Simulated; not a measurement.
Geometry relaxation of Ti₄H (part 1 of 2)

- system: Ti₄H (slab, 5 atoms in the cell)
- method: DFT r2SCAN, scalar-relativistic, plane waves, PAW, no spin polarisation

The structure derives from an entry of the Crystallography Open Database. The input holds or restrains some coordinates. It belongs to a series of runs on one base structure; here: H put at a bridge Ti-Ti site. Figures and captions count atoms from 1; the log counts them from 0 in places.

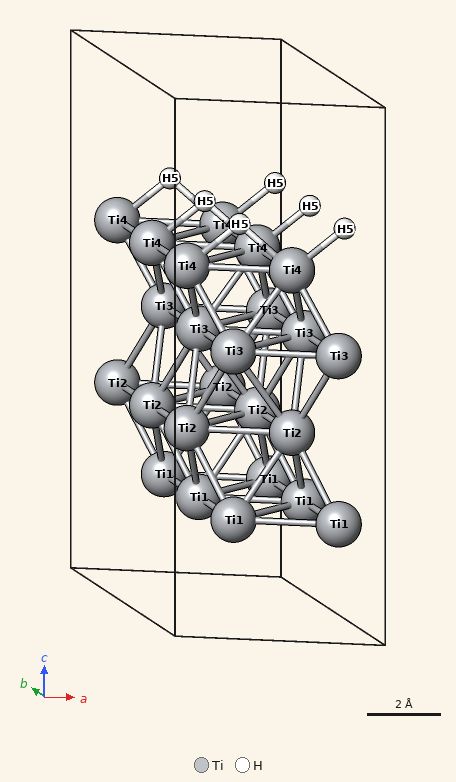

The starting structure (ball-and-stick view of the 2 × 3 repeat of the cell, with the vacuum cut short, seen slightly off an axis; atoms are numbered from 1 in the order of the input). An atom can appear more than once, as a periodic image.

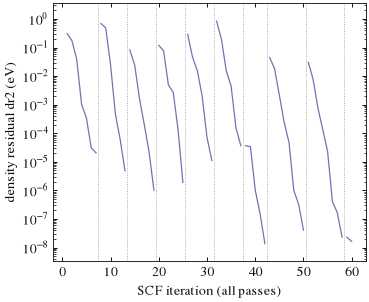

Convergence of the self-consistent field: density residual dr2 against the SCF iteration. Dotted lines part the SCF passes that the log prints in full.

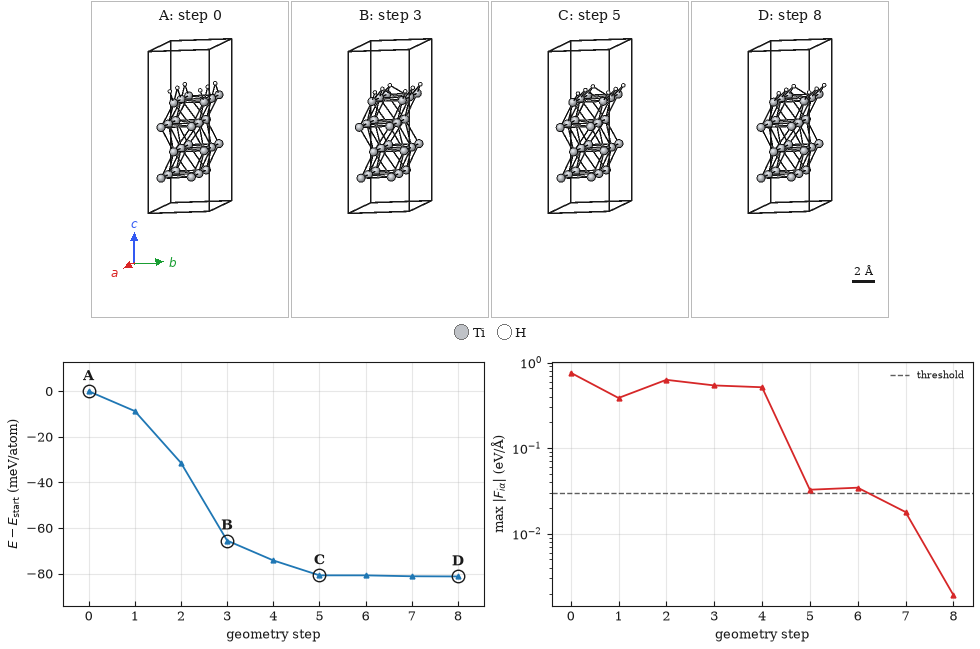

Frames of the restrained relaxation (ball-and-stick view of the 3 × 2 repeat of the cell, with the vacuum cut short, seen slightly off an axis) above the curves, on which the letters mark them (the first geometry is step 0 here and step 1 in the log).

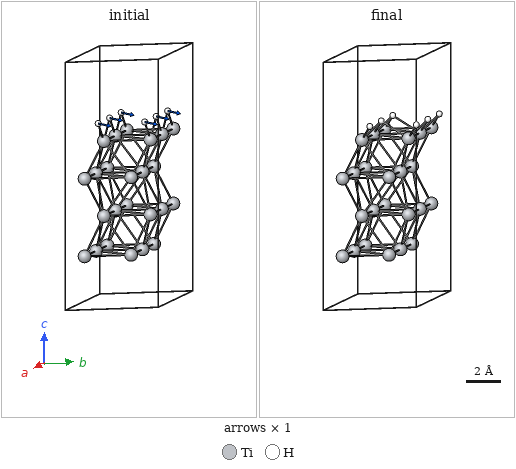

Before (left) and after (right) the restrained relaxation, at one scale (ball-and-stick view of the 3 × 2 repeat of the cell, with the vacuum cut short, seen slightly off an axis). The blue arrows give the displacements, at true length. H5 moves most: 0.86 Å. Largest moves by element: H 0.86 Å, Ti 0.07 Å. The cell stays as it was. Among the contacts that change: Ti4–H5 2.829 → 1.975 Å, Ti3–Ti4 2.741 → 2.788 Å, Ti2–Ti3 2.949 → 2.960 Å. New near contacts form: Ti4–H5 (2.83 → 1.98 Å). Among the angles that change: Ti4–H5–Ti4 99.6° → 96.0°. The energy falls by 81.2 meV per atom in 8 geometry steps. Largest force component left free by the constraints: 0.76 eV/Å at the start, 0.0019 eV/Å at the end. (Atoms are counted from 1 in the order of the input.)

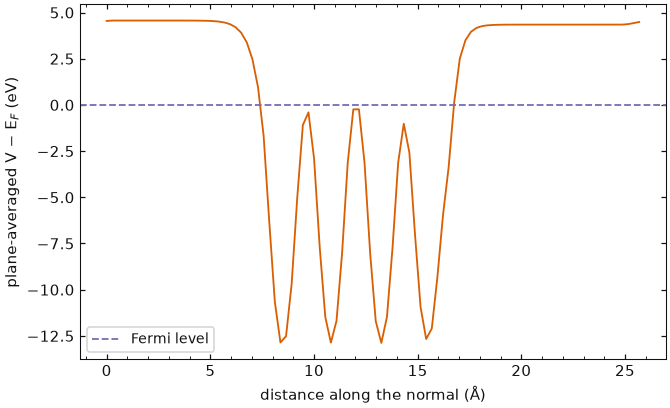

Plane average of the electrostatic potential energy of an electron across the cell, from the Fermi level. The vacuum level lies 4.35 eV above the Fermi level on the upper side and 4.57 eV on the lower.

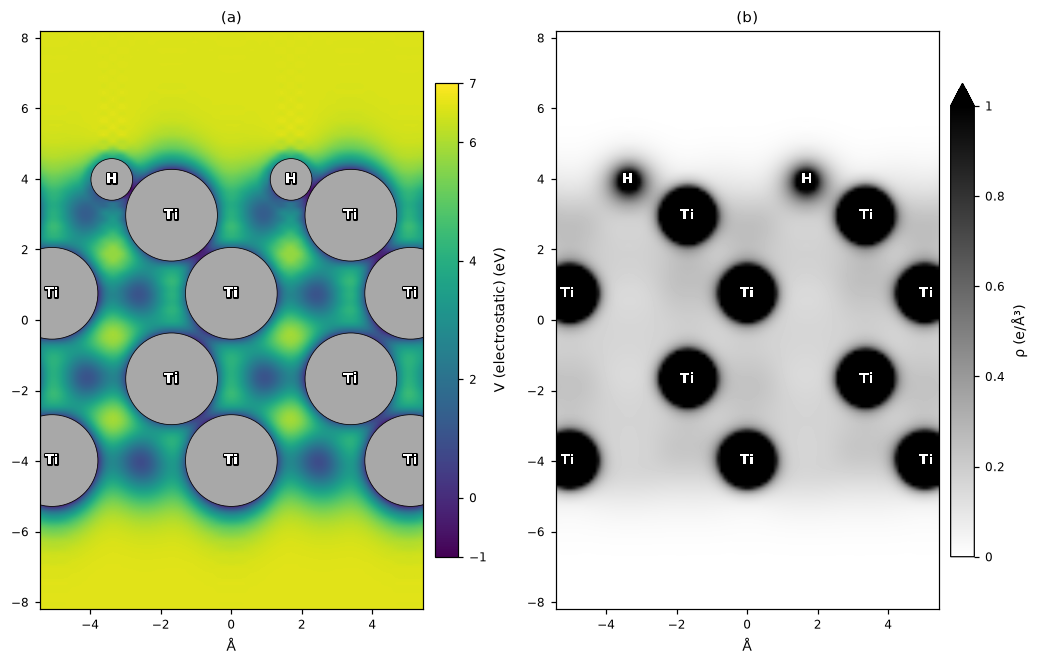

(a) electrostatic potential energy of an electron; (b) valence electron density on the (110) plane of the calculation cell, a cut from vacuum to vacuum. Grey discs, where drawn, cover atomic cores. Ti–H (1.98 Å): ρ at the midpoint is about 0.4 e/Å³, with its minimum of 0.33 e/Å³ about 1.1 Å from Ti. Ti–Ti (2.79 Å): ρ is about 0.21 e/Å³ halfway. Ti–Ti (2.87 Å): ρ at the midpoint is about 0.2 e/Å³. Ti–Ti (2.96 Å): ρ at the midpoint is about 0.18 e/Å³. The density dies away to nearly zero in the vacuum. The fields are those of the smooth PAW valence density.

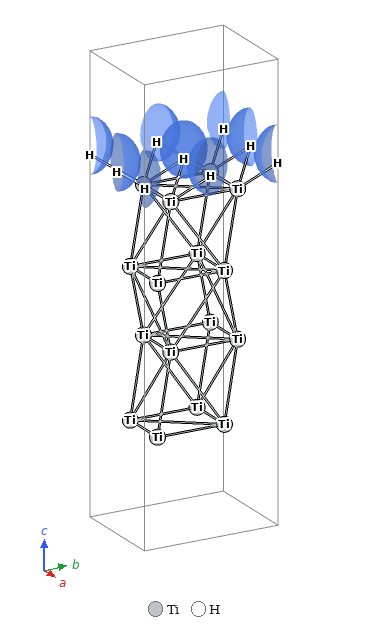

Isosurface of the ELF at 0.9 (blue), seen slightly off an axis. Core shells and regions of very low density are left out. Sticks mark near contacts. The ELF exceeds this value in one region around a hydrogen nucleus, counted in one cell of 5 atoms. Along the contacts the grid gives the following. Ti–H (1.98 Å): the ELF climbs to about 1 towards the hydrogen, as it does in any bond to H. Ti–Ti (2.79 Å): the ELF is about 0.20 at the midpoint; no localised pair between them.

These pictures come from the run below.

**The input**
```yaml
crystal:
  lattice:
    - [2.9357969427, 0.0, 0.0]
    - [-1.4678984714, 2.5424747328, 0.0]
    - [0.0, 0.0, 25.9542893585]
  atoms:
    - { symbol: Ti, position: [0.6666666667, 0.3333333333, 0.3274988532] }
    - { symbol: Ti, position: [0.3333333333, 0.6666666667, 0.4168134332] }
    - { symbol: Ti, position: [0.6666666667, 0.3333333333, 0.5098111355] }
    - { symbol: Ti, position: [0.3333333333, 0.6666666667, 0.5928273832] }
    - { symbol: H, position: [-0.1666666667, -0.3333333333, 0.6406036865] }
basis:
  ecutwfc: 500
kpoints:
  mp_grid: { grid: [12, 12, 1] }
hamiltonian:
  xc: r2scan
scf:
  occupations: { method: gaussian, width: 0.1 }
output:
  forces: true
  eigenvalues: true
  write_density: true
  write_potential: true
  elf: true
  volumetric_format: npy
relax:
  adjacent_minimum: "off"
  f_tol: 0.03
  max_steps: 70
  constraints: [{ sites: [0, 1] }]
efield:
  axis: 3
  dipole_correction: true
  ramp_width: 0.04
```

Command:
```bash
dft run input.yaml --threads 1 --pin off --max-ram 2560MiB --backend cpu --events-out ev --progress --plain --runs-dir out
```

**The program's output**
```
Engine: dft, x86_64-unknown-linux-gnu
Pseudopotentials: kind: paw
Pseudopotential: Ti, paw, valence charge 12, recommended cutoff 500 eV (meta_gga), Ti.paw
Pseudopotential: H, paw, valence charge 1, recommended cutoff 500 eV (meta_gga), H.paw
Functional definition: r2SCAN
  parameter k0 = 0.174
  parameter k1 = 0.065
  parameter a1 = 4.9479
  exchange = r2scan_x(k0 = k0, k1 = k1, a1 = a1)
  correlation = r2scan_c
Crystal: 5 atoms, lattice volume = 193.728 Å³
Basis set: ecut = 500 eV, 4991 PW (Γ), exchange–correlation on 96×96×768 points (64 copies of the dense FFT grid, shifted against one another)
Bands: 30, of which v1, the nominal top of the filled ones, is band 25 counted from 1 (24 counted from 0)
Symmetry: 2 space group operations
Space group: Cm (ITA 8), of the structure as read, at distance tolerance 5.8e-5 Å
k-points: 43 of 144 (time reversal used)
Non-local potential: Ti, projectors of the file, l = 0: 3, l = 1: 2, l = 2: 3, l = 3: 1
Non-local potential: H, projectors of the file, l = 0: 2, l = 1: 1
PAW form: soft (Blöchl's): semilocal exchange-correlation on the pseudo side does not see the compensation charge
PAW frozen core: Ti, regenerated for the run's functional (the file was generated under x = pbe(κ = 0.804, μ = 0.2195149727645171), c = pbe(β = 0.06672455060314922))
PAW one-centre angular grid: Ti, 590 points (default); XC on 160 Gauss nodes
PAW one-centre angular grid: H, 302 points (default); XC on 160 Gauss nodes
Initial density: superposition of atomic densities (neutral atoms: chi_scale 0, normalization atom), corrected by the library's trained network
Initial wavefunctions: pseudopotential atomic-orbital guess
Functional: x = r2scan, c = r2scan; τ floored in thin density (d = 2e-4 eV/Å³)
SCF iter   1: F=—  HF=-10032.179239 eV  |F-HF|=—  |Δ(HF+E_count)|=         —  Δρ=1.15e-2  dr2=3.09e-1  dr2_τ=3.56e-2  ethr=1.77e-3  p=-0.012 e·Å  D=-1.09e-2 V/Å  ΔV_dip=0.28 eV  dr2_dipole=9.03e-3  V_vac-E_F(+/−)=4.22/3.93 eV  ⟨swp⟩=8.1  Hψ=6147  notcnv=0
efield: sawtooth ramp at fractional position 0.9641 (placed from the atoms, in the widest stretch of the axis that holds none; the zero of the levels goes with the place), width 0.0400; the density the first Hamiltonian is built on has a dipole p = -0.012 e·Å; the dipole correction subtracts the counter field D = -1.09e-2 V/Å, which shifts the + side's vacuum level by +0.28 eV against the − side's; the planar-averaged density in the ramp window peaks in size at 3.0e-5 e/Å³
preconditioner: auto → LDOS  [metal: Δε(μ)=0.010 eV  Ē_g=2.841 eV  σ=0.100 eV  W_gap=0.05  n_scr=16 (ndim 8)  ℏωp=11.0 eV  f_vac=0.562  D(μ)=6.54/eV (n_scr^D=26)  β→1.0]
SCF iter   2: F=—  HF=-10032.245671 eV  |F-HF|=—  |Δ(HF+E_count)|=   6.64e-2  Δρ=8.57e-3  dr2=1.75e-1  dr2_τ=1.16e-2  ethr=6.30e-4  p=-0.019 e·Å  D=-1.75e-2 V/Å  ΔV_dip=0.45 eV  dr2_dipole=2.76e-2  V_vac-E_F(+/−)=4.91/4.45 eV  ⟨swp⟩=3.2  Hψ=3153  notcnv=0  defer=8
SCF iter   3: F=—  HF=-10032.237097 eV  |F-HF|=—  |Δ(HF+E_count)|=   8.57e-3  Δρ=1.69e-3  dr2=3.83e-2  dr2_τ=1.13e-4  ethr=3.57e-4  p=-0.014 e·Å  D=-1.33e-2 V/Å  ΔV_dip=0.35 eV  dr2_dipole=1.78e-2  V_vac-E_F(+/−)=4.74/4.40 eV  ⟨swp⟩=3.3  Hψ=2869  notcnv=0  defer=8
SCF iter   4: F=—  HF=-10032.238078 eV  |F-HF|=—  |Δ(HF+E_count)|=   9.81e-4  Δρ=6.72e-4  dr2=1.04e-3  dr2_τ=6.55e-5  ethr=7.82e-5  p=-0.009 e·Å  D=-8.52e-3 V/Å  ΔV_dip=0.22 eV  dr2_dipole=8.49e-8  V_vac-E_F(+/−)=4.76/4.54 eV  ⟨swp⟩=2.0  Hψ=1485  notcnv=0  defer=8
SCF iter   5: F=—  HF=-10032.238392 eV  |F-HF|=—  |Δ(HF+E_count)|=   3.13e-4  Δρ=2.45e-4  dr2=3.42e-4  dr2_τ=1.09e-5  ethr=2.11e-6  p=-0.009 e·Å  D=-8.25e-3 V/Å  ΔV_dip=0.21 eV  dr2_dipole=3.79e-5  V_vac-E_F(+/−)=4.76/4.55 eV  ⟨swp⟩=3.0  Hψ=2354  notcnv=0  defer=8
SCF iter   6: F=—  HF=-10032.238409 eV  |F-HF|=—  |Δ(HF+E_count)|=   1.78e-5  Δρ=1.02e-4  dr2=3.10e-5  dr2_τ=4.42e-7  ethr=6.98e-7  p=-0.009 e·Å  D=-7.98e-3 V/Å  ΔV_dip=0.21 eV  dr2_dipole=5.35e-9  V_vac-E_F(+/−)=4.76/4.55 eV  ⟨swp⟩=2.1  Hψ=1656  notcnv=0  defer=8
SCF iter   7: F=-10032.238455 eV  HF=-10032.238470 eV  |F-HF|=1.54e-5  |Δ(HF+E_count)|=   6.09e-5  Δρ=5.44e-5  dr2=2.07e-5  dr2_τ=3.32e-7  ethr=4.59e-8  p=-0.008 e·Å  D=-7.48e-3 V/Å  ΔV_dip=0.19 eV  dr2_dipole=1.97e-6  V_vac-E_F(+/−)=4.76/4.57 eV  ⟨swp⟩=18.6  Hψ=13538  notcnv=0
SCF 1 converged in 7 iterations: F = -10032.238455 eV  dr2 = 2.07e-5
  greatest PAW one-centre occupation: 1.001 electrons in one spin orbital (limit 2), on the Ti atom at site 3 (counted from 0), in its partial waves of l = 1
relax step   1: F+E_penalty+E_count = -10032.23845503 eV  Δ(F+E_penalty+E_count) = +0.000e0 eV  max|allowed force component| = 7.613e-1 eV/Å  Δτ_max = 0.0000 Å  (7 SCF iters, dr2 threshold 2.25e-5 eV, accepted)
Initial density: handed on by an earlier stage of this run
Initial wavefunctions: those handed on with the density
iter 1 solved again at ethr=1.43e-3 eV; its pass at ethr=3.10e-3 eV (dr2=7.00e-1 eV) is discarded
SCF iter   1: F=—  HF=-10031.928689 eV  |F-HF|=—  |Δ(HF+E_count)|=         —  Δρ=9.03e-3  dr2=7.01e-1  dr2_τ=9.91e-1  ethr=1.43e-3  p=-0.008 e·Å  D=-7.48e-3 V/Å  ΔV_dip=0.19 eV  dr2_dipole=1.55e-2  V_vac-E_F(+/−)=4.74/4.55 eV  ⟨swp⟩=1.4  Hψ=5168  notcnv=0  defer=4
efield: sawtooth ramp at fractional position 0.9641 (handed on by an earlier solve), width 0.0400; the density the first Hamiltonian is built on has a dipole p = -0.008 e·Å; the dipole correction subtracts the counter field D = -7.48e-3 V/Å, which shifts the + side's vacuum level by +0.19 eV against the − side's; the planar-averaged density in the ramp window peaks in size at 2.2e-6 e/Å³
preconditioner: auto → LDOS  [metal: Δε(μ)=0.013 eV  Ē_g=2.775 eV  σ=0.100 eV  W_gap=0.07  n_scr=16 (ndim 8)  ℏωp=11.0 eV  f_vac=0.558  D(μ)=6.19/eV (n_scr^D=18)  β→1.0]
SCF iter   2: F=—  HF=-10032.303481 eV  |F-HF|=—  |Δ(HF+E_count)|=   3.75e-1  Δρ=7.07e-3  dr2=4.92e-1  dr2_τ=1.17e-2  ethr=1.43e-3  p=-0.001 e·Å  D=-1.08e-3 V/Å  ΔV_dip=0.03 eV  dr2_dipole=4.19e-3  V_vac-E_F(+/−)=4.61/4.58 eV  ⟨swp⟩=3.0  Hψ=2158  notcnv=0  defer=5
SCF iter   3: F=—  HF=-10032.282777 eV  |F-HF|=—  |Δ(HF+E_count)|=   2.07e-2  Δρ=1.96e-3  dr2=2.57e-2  dr2_τ=4.48e-4  ethr=1.00e-3  p=0.003 e·Å  D=2.52e-3 V/Å  ΔV_dip=-0.07 eV  dr2_dipole=4.56e-3  V_vac-E_F(+/−)=4.50/4.57 eV  ⟨swp⟩=2.2  Hψ=1871  notcnv=0  defer=7
SCF iter   4: F=—  HF=-10032.281860 eV  |F-HF|=—  |Δ(HF+E_count)|=   9.17e-4  Δρ=4.38e-4  dr2=4.83e-4  dr2_τ=8.27e-5  ethr=5.25e-5  p=0.004 e·Å  D=3.56e-3 V/Å  ΔV_dip=-0.09 eV  dr2_dipole=7.65e-5  V_vac-E_F(+/−)=4.47/4.56 eV  ⟨swp⟩=2.0  Hψ=1687  notcnv=0  defer=6
SCF iter   5: F=—  HF=-10032.281969 eV  |F-HF|=—  |Δ(HF+E_count)|=   1.09e-4  Δρ=1.37e-4  dr2=6.07e-5  dr2_τ=2.66e-6  ethr=9.85e-7  p=0.004 e·Å  D=4.18e-3 V/Å  ΔV_dip=-0.11 eV  dr2_dipole=1.43e-6  V_vac-E_F(+/−)=4.45/4.56 eV  ⟨swp⟩=3.2  Hψ=2585  notcnv=0  defer=5
SCF iter   6: F=-10032.281980 eV  HF=-10032.281980 eV  |F-HF|=3.76e-7  |Δ(HF+E_count)|=   1.12e-5  Δρ=4.40e-5  dr2=4.87e-6  dr2_τ=2.69e-7  ethr=7.39e-8  p=0.005 e·Å  D=4.27e-3 V/Å  ΔV_dip=-0.11 eV  dr2_dipole=1.33e-7  V_vac-E_F(+/−)=4.45/4.56 eV  ⟨swp⟩=18.3  Hψ=13853  notcnv=0
SCF 2 converged in 6 iterations: F = -10032.281980 eV  dr2 = 4.87e-6
[... from here on the iterations of each SCF are left out, up to the last one ...]
relax step   2: F+E_penalty+E_count = -10032.28198006 eV  Δ(F+E_penalty+E_count) = -4.353e-2 eV  max|allowed force component| = 3.856e-1 eV/Å  Δτ_max = 0.1131 Å  (6 SCF iters, dr2 threshold 3.62e-5 eV, accepted)
efield: sawtooth ramp at fractional position 0.9641 (handed on by an earlier solve), width 0.0400; the density the first Hamiltonian is built on has a dipole p = 0.005 e·Å; the dipole correction subtracts the counter field D = 4.27e-3 V/Å, which shifts the + side's vacuum level by -0.11 eV against the − side's; the planar-averaged density in the ramp window peaks in size at 1.8e-6 e/Å³
preconditioner: auto → LDOS  [metal: Δε(μ)=0.003 eV  Ē_g=2.783 eV  σ=0.100 eV  W_gap=0.02  n_scr=16 (ndim 8)  ℏωp=11.0 eV  f_vac=0.560  D(μ)=6.45/eV (n_scr^D=20)  β→1.0]
SCF 3 converged in 6 iterations: F = -10032.395420 eV  dr2 = 1.01e-6
```

Timing: a run of the r2SCAN relaxation behind this (5 atoms in its input) took 8.2 min (wall time) on one thread of Intel Xeon Platinum 8259CL (Skylake/Cascade Lake), with a peak memory of 1.1 GiB. The host was shared, and the program was a development build.
